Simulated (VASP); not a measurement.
System: wurtzite MgO, space group P6_3mc, 4 atoms in the cell.

```xyz
4
Lattice="3.2993 0.0000 0.0000 -1.6497 2.8573 0.0000 0.0000 0.0000 5.0123" Properties=species:S:1:pos:R:3 pbc="T T T"
Mg    0.0000    1.9049    0.0180
Mg    1.6497    0.9524    2.5241
O     0.0000    1.9049    2.0099
O     1.6497    0.9524    4.5161
```

Level of theory: LDA, VASP PAW LDA potentials, release 64 (Mg, O), no spin polarisation, no spin-orbit coupling, 9×9×6 k mesh, 520 eV cutoff; code VASP 6.6.1.

Predict the main features of the density of states.

There is a gap; over the k points computed it is 3.39 eV (direct to within 0.02 eV). Within the window shown, the tallest peak of the filled states lies 0.7 eV under the valence-band top, at about 6.3 states per eV and cell.

LDA, GGA and most meta-GGA functionals understate gaps. The cell is at −5 GPa in this functional. The usual form of MgO is rocksalt. The cell was relaxed beforehand with PBEsol.

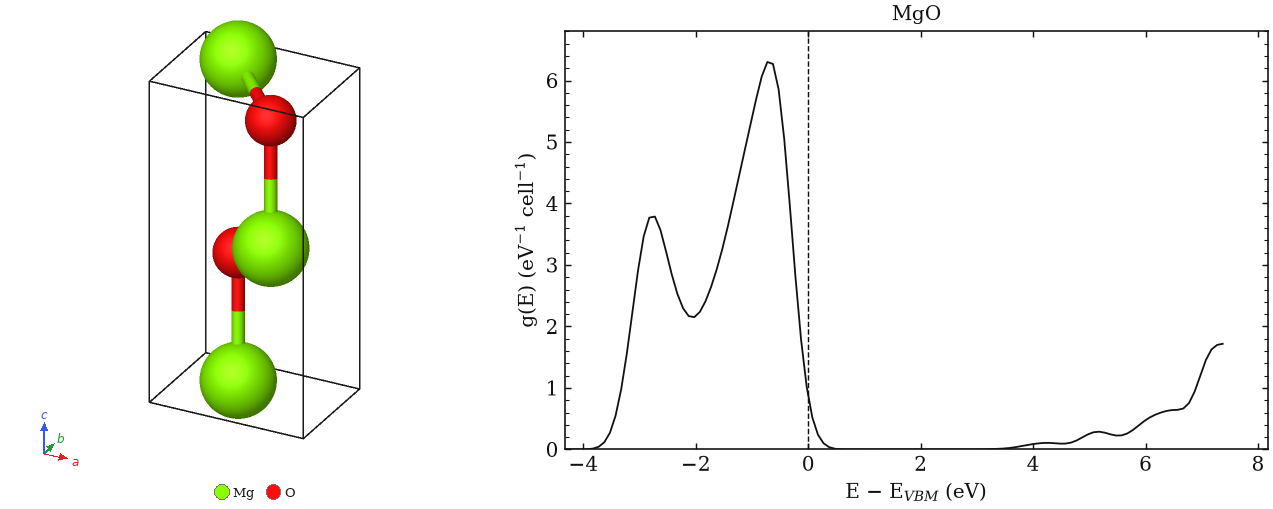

Density of states, beside the structure. Energies are counted from the top of the valence band. The DOS curve is built from the levels of the k mesh with Gaussians 0.55 eV wide, which also blur the band edges; ripples of that width can come from the mesh.

Run time: the LDA band structure behind this (4 atoms in its input) took 2.2 min (wall time) on one MPI rank of Intel Xeon Platinum 8375C (Ice Lake). The command was `mpirun -np 1 vasp_std > vasp.out`. The host was shared, so the time is rough.
